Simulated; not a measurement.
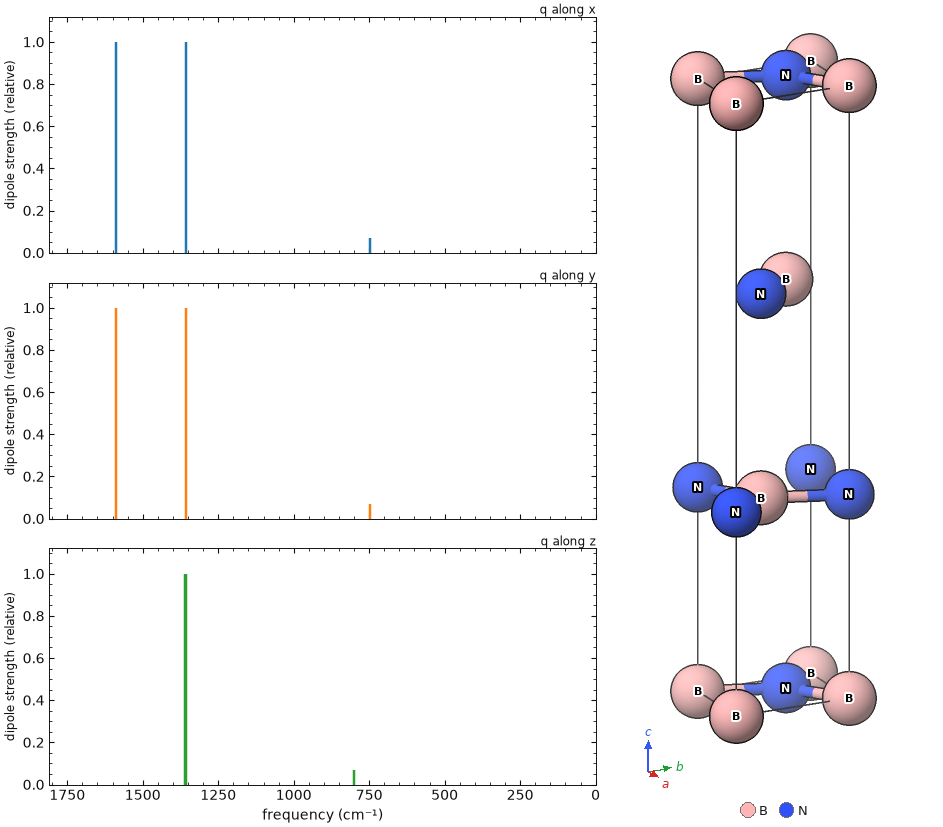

The picture above shows the polar optical modes, transverse and longitudinal, for each direction of approach to the zone centre for BN, space group R3m (No. 160). Each panel is scaled to its strongest line. The conventional cell is drawn beside the plot.

Structure:
```yaml
crystal:
  lattice:
    - [2.49504, 0.00219, -0.23511]
    - [-1.23832, 2.16606, 0.23509]
    - [-0.93688, -0.90529, 3.35131]
  atoms:
    - { symbol: B, position: [0.99104, 0.99142, 0.99385] }
    - { symbol: N, position: [0.65711, 0.32446, 0.99296] }
```

Calculation: optical phonons of an insulator on the approach to the zone centre along x, y and z with the field of polar modes, imaginary frequencies are negative; plane waves with PAW datasets. Level: PBE with D3(BJ), no spin polarisation.

```tsv
setting	value
wave cutoff	420 eV
k mesh	12×12×12
occupations	fixed
pressure	0 GPa
```

**Where do the polar lines stronger than 2 % of the strongest lie for each direction?**

Along x the polar lines lie at 748.0, 1355.6, 1587.8 cm⁻¹; along y the polar lines lie at 747.9, 1355.6, 1588.5 cm⁻¹; along z the polar lines lie at 801.1, 1355.6, 1361.2 cm⁻¹.

Keep in mind: symmetry narrowed by fft grid.

The PBE+D3(BJ) phonon run behind this took 65 s of wall time on one thread of AMD EPYC 7R43 (Zen 3), with a peak memory of 0.75 GiB. Launch command: `dft run input.yaml --threads 1 --pin off --max-ram 3072MiB --backend cpu --events-out ev --progress --plain --runs-dir out`. The host was shared with other jobs. The program was a development build.
